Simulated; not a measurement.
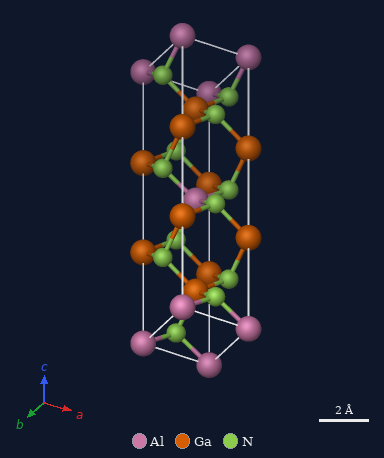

Crystal structure, ball-and-stick style, seen from a general direction. The lines enclose the conventional unit cell; boundary atoms appear with their images.

AlGa2N3, space group I-4m2 (No. 119), a = 3.18 Å, b = 3.18 Å, c = 13.47 Å, α = 90.00°, β = 90.00°, γ = 90.00°.

The calculation used an electronic-structure code, DFT PBE, scalar-relativistic, plane waves, PAW, with wavefunction cutoff 420 eV, k-points about 0.20 Å⁻¹ apart, Gaussian smearing of 0.02 eV, no spin polarisation.

How large a gap does the method give, if there is one?

A semiconductor at this level, with a gap of 2.24 eV on the k-mesh (the true edges may lie between mesh points, so the gap can be somewhat smaller).

Origin of the cell: a structure based on an entry of the Materials Project. The geometry is the end of a relaxation with the program, DFT PBE, scalar-relativistic, plane waves, PAW.

A run of the PBE cell relaxation behind this (6 atoms in its input) took 17 s of wall time on 4 threads of Intel Xeon 6975P-C (Granite Rapids), with a peak memory of 0.51 GiB. The host was shared with other jobs. The program was a development build.
